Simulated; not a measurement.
System TiH2 (space group Fm-3m, No. 225); source of the atomic positions: coordinates from a relaxation with DFT PBEsol, scalar-relativistic, plane waves, PAW.

```cif
data_structure
_symmetry_space_group_name_H-M 'P 1'
_symmetry_Int_Tables_number 1
_cell_length_a 4.3760
_cell_length_b 4.3760
_cell_length_c 4.3760
_cell_angle_alpha 90.000
_cell_angle_beta 90.000
_cell_angle_gamma 90.000
_cell_volume 83.80
loop_
_atom_site_label
_atom_site_type_symbol
_atom_site_fract_x
_atom_site_fract_y
_atom_site_fract_z
_atom_site_occupancy
Ti1 Ti 0.00000 0.00000 0.00000 1
H1 H 0.25000 0.75000 0.75000 1
H2 H 0.25000 0.25000 0.75000 1
Ti2 Ti 0.00000 0.50000 0.50000 1
H3 H 0.25000 0.25000 0.25000 1
H4 H 0.25000 0.75000 0.25000 1
Ti3 Ti 0.50000 0.00000 0.50000 1
H5 H 0.75000 0.75000 0.25000 1
H6 H 0.75000 0.25000 0.25000 1
Ti4 Ti 0.50000 0.50000 0.00000 1
H7 H 0.75000 0.25000 0.75000 1
H8 H 0.75000 0.75000 0.75000 1
```

Describe the stacking along [111], with columns A (0, 0), B (1/3, 2/3), C (2/3, 1/3) of the hexagonal mesh spanned by (a − b)/2 and (b − c)/2.

Ti(A) – H(B) – H(A) – Ti(B) – H(C) – H(B) – Ti(C) – H(A) – H(C) (nine layers in 7.58 Å).

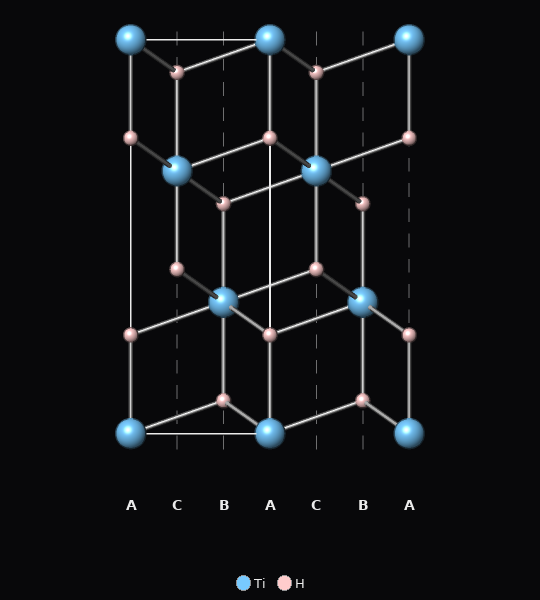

Projection along an edge of the hexagonal mesh, stacking direction [111] upwards. The dashed lines mark the three columns A (0, 0), B (1/3, 2/3) and C (2/3, 1/3). The box is the hexagonal cell of the face-centred cubic lattice. The sequence starts with the first layer at or above the cell's origin.

A run of the PBEsol cell relaxation behind this (3 atoms in its input) took 12 s of wall time on one thread (processor not recorded). The program was a development build.
